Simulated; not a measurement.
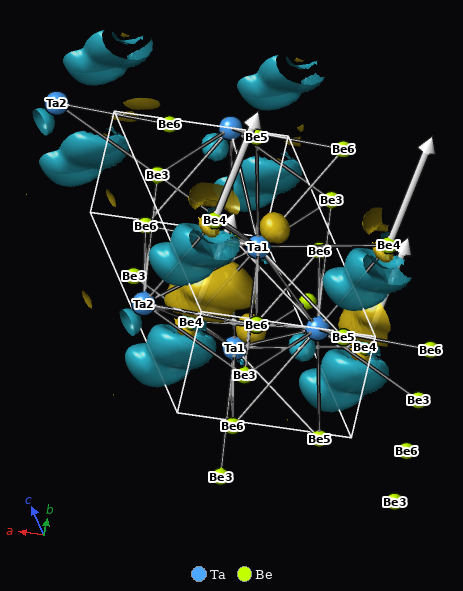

Figure 1: TaBe2. Be4 was moved by 0.10 Å along [−1 1 1] in the axes of the cell drawn (arrow, not to scale). Change of the density less the rigid motion of the neutral atom's own density: yellow surfaces at +0.006 and cyan ones at −0.006 e/Å³, in the cell of the calculation (origin moved) seen at an oblique angle.

Space group Fd-3m. The cell comes from a database of computed structures, not from a measurement.

These are results of an electronic-structure code, DFT PBE, scalar-relativistic, plane waves, PAW, not measurements.

Core electrons are frozen (PAW), so the fields are smoothed inside the atomic spheres.

Question: How do the electrons respond beyond following the atom?

Answer: About 0.06 e is rearranged in the cell. Outside the cores the largest gain lies at the edge of the masked core of Be, and the largest loss lies there too, on other sides.

Question: How much does the computed force on the atom change?

Answer: The force on it changes by 0.71 eV/Å along the move, against it: a stiffness of about 7.1 eV/Å² for this sublattice shift.

Of two timed runs behind this (inputs of 6 atoms), the shorter took 30 s of wall time and the longer 74 s, on 2 threads of Arm Neoverse V1. Launch command: `dft run input.yaml --threads 2 --pin off --max-ram 4096MiB --backend cpu --events-out ev --progress --plain --runs-dir out`. The hosts were shared with other jobs. The program was a development build.
